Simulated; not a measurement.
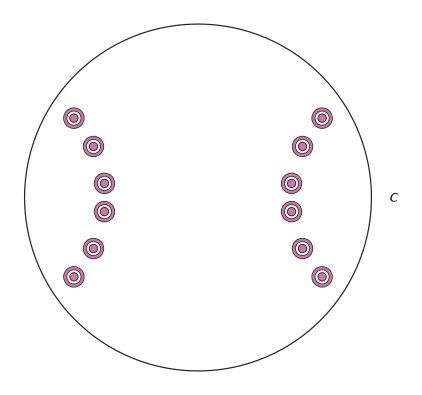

Stereographic projection: filled dots lie in the upper hemisphere, open rings in the lower. The a axis points at the viewer. The poles are all faces of one general form. Computed from the symmetry operations of a computed or model structure of composition Ti2CS.

### Name the crystal class.

6/mmm (D6h), order 24, hexagonal system: one sixfold axis, six twofold axes, seven mirror planes, an inversion centre.

### Which physical properties does it allow?

It is centrosymmetric, so neither piezoelectric nor pyroelectric; it is not chiral.

Run time: the calculation behind this (8 atoms in its input) took 92 s (wall time) on 2 threads of Arm Neoverse V2. The host was shared, so the time is rough. The program was a development build.
